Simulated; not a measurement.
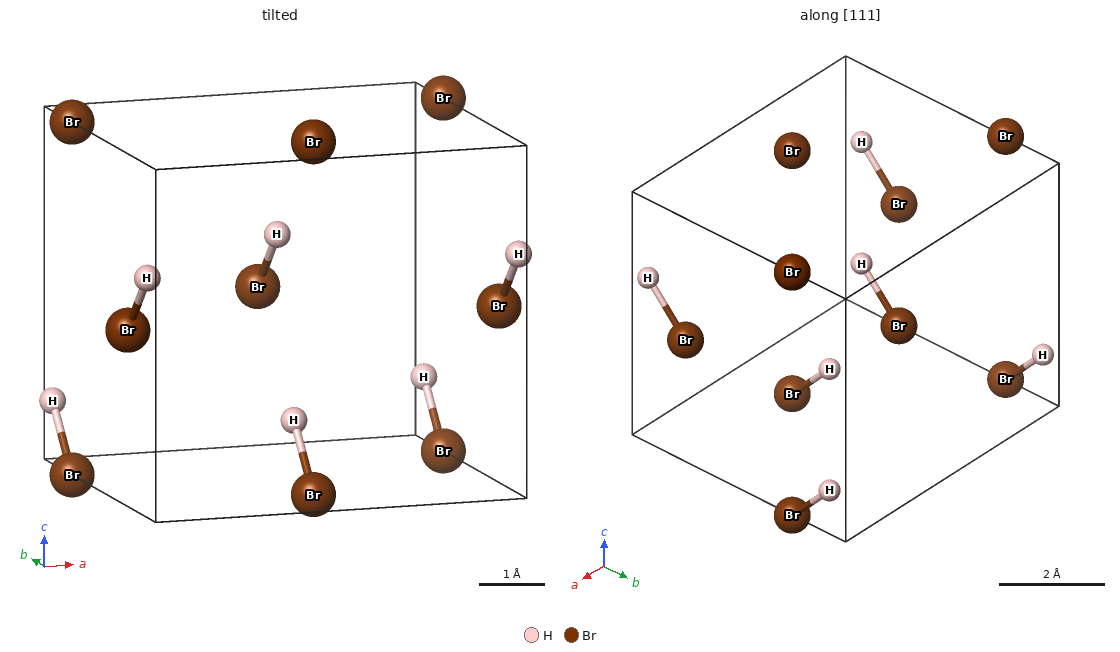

The structure above is drawn in ball-and-stick style and viewed slightly off an axis and along [111]. One conventional unit cell is outlined, and atoms on its boundary appear in each equivalent place. Cell: a = 6.120 Å, b = 5.440 Å, c = 5.614 Å, α = 90.00°, β = 90.00°, γ = 90.00°.

It has the composition HBr. The atoms follow space group Cmc2_1 (No. 36); the Bravais lattice is base-centred orthorhombic. Counting shared atoms by their share gives 4 H, 4 Br, or 8 atoms. Each H atom is coordinated by one Br at about 1.4 Å. The neighbours of Br is one H at about 1.4 Å. The bonds build separate HBr groups.

The model was built from a structure as deposited in the Crystallography Open Database. Earlier steps of the study, as a rule a relaxation of our own, may have changed the cell and positions, so they can lie some per cent off the listed ones. A calculation with the program used it as input.

At this level of theory the run's own cell isn't at rest (force components up to 1.3 eV/Å), so its distances can differ from those at equilibrium, the more so the softer the solid.

A run of the PBEsol single point behind this (4 atoms in its input) needed 0.81 s on 2 threads of AMD EPYC 9R45 (Zen 5), with a peak memory of 0.36 GiB. The command was `dft run input.yaml --threads 2 --pin off --max-ram 5120MiB --backend cpu --events-out ev --progress --plain --runs-dir out`. The host was shared with other jobs. The program was a development build.
